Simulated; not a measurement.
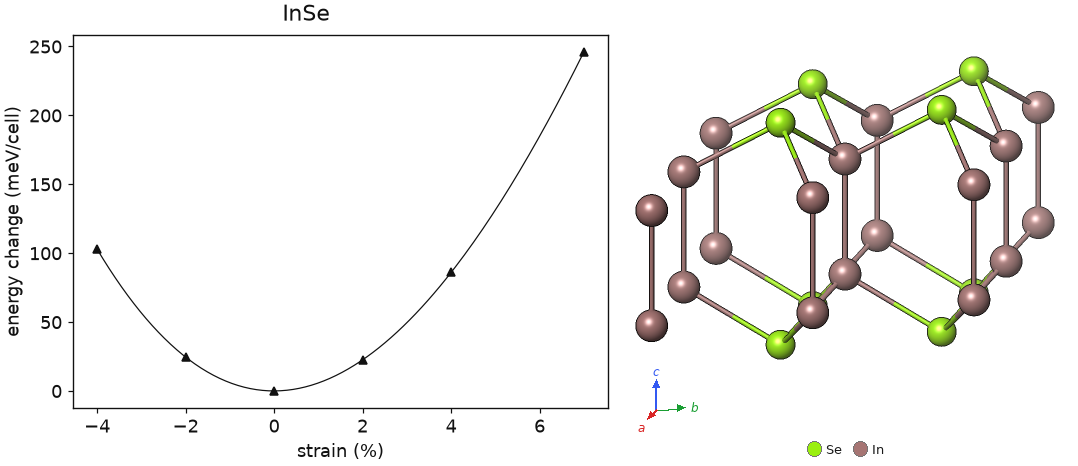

The plot gives the computed energy change against strain for InSe (a slab or sheet, periodic in two directions). The slab (repeated in the plane, vacuum cut away) is drawn beside the plot.

Starting cell:
```
CELL_PARAMETERS angstrom
4.02660 0.00000 0.00000
-2.01330 3.48720 0.00000
0.00000 0.00000 36.72260
ATOMIC_POSITIONS crystal
Se 0.33333 0.66667 0.42667
In 0.00000 0.00000 0.46195
In 0.00000 0.00000 0.53805
Se 0.33333 0.66667 0.57333
```

Method: a free-standing sheet under strain in its plane, atoms relaxed at each strain, energy counts from the given unstrained cell, the sheet is isolated along c, plane waves with PAW datasets, Γ-centred k mesh. Level: PBE with D3(BJ), no spin polarisation.

```
       setting     value
   wave cutoff    420 eV
        k mesh   12×12×1
   occupations  Gaussian
smearing width   0.02 eV
      boundary  isolated
   strain kind   biaxial
```

Question: Is the given structure stable along this path?

Answer: Yes: the energy rises on both sides of the starting structure, which is therefore a minimum along this path.

Note: a crossing between the sampled k points may be missed; xc potential rough in thin density.

The computed values:

| strain (%) | energy change (meV/cell) |
| --- | --- |
| −4 | 103 |
| −2 | 25 |
| 0 | 0 |
| 2 | 23 |
| 4 | 86 |
| 7 | 246 |

Wall times with 4 atoms in the input: PBE+D3(BJ) cell relaxation, 93 s on 2 threads of Intel Xeon Platinum 8259CL (Skylake/Cascade Lake); PBE+D3(BJ) relaxation (5 runs), 75 s to 2.3 min each on 2 threads of Arm Neoverse V1. This isn't a like-for-like benchmark. The hosts were shared with other jobs. The program was a development build.
